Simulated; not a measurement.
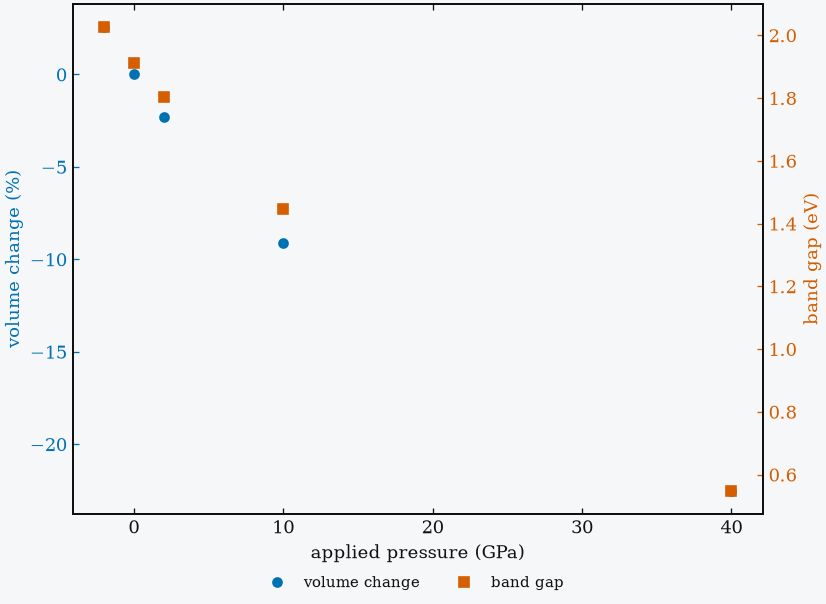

The figure shows the volume change and band gap against applied pressure for Au₂S, space group Pn-3m (No. 224).

Cell as given: a = 5.237 Å, b = 5.237 Å, c = 5.237 Å, α = 90.00°, β = 90.00°, γ = 90.00°; 6 atoms.

Method: volume, enthalpy and cell of a crystal along a series of hydrostatic pressures at zero temperature, keeping its symmetry; changes are against the given cell; the k mesh follows the cell and the gap; plane waves with PAW datasets, Γ-centred k mesh. Level: PBEsol, no spin polarisation.

wave cutoff 420 eV; occupations Gaussian; k mesh at zero pressure 6×6×6; smearing width at zero pressure 0.02 eV.

The points at applied pressure 5 GPa and 20 GPa are left out of the plot. What values does the calculation give there?

| applied pressure (GPa) | volume change (%) | band gap (eV) |
| --- | --- | --- |
| 5 | −5.17 | 1.660 |
| 20 | −14.92 | 1.096 |

Note: a crossing between the sampled k points may be missed.

Timing: 7 timed runs behind this (inputs of 6 atoms) took 19 to 24 s of wall time each (median 23 s), on one thread of Arm Neoverse V2. For example: PBEsol cell relaxation, 24 s. The hosts were shared, and the program was a development build.
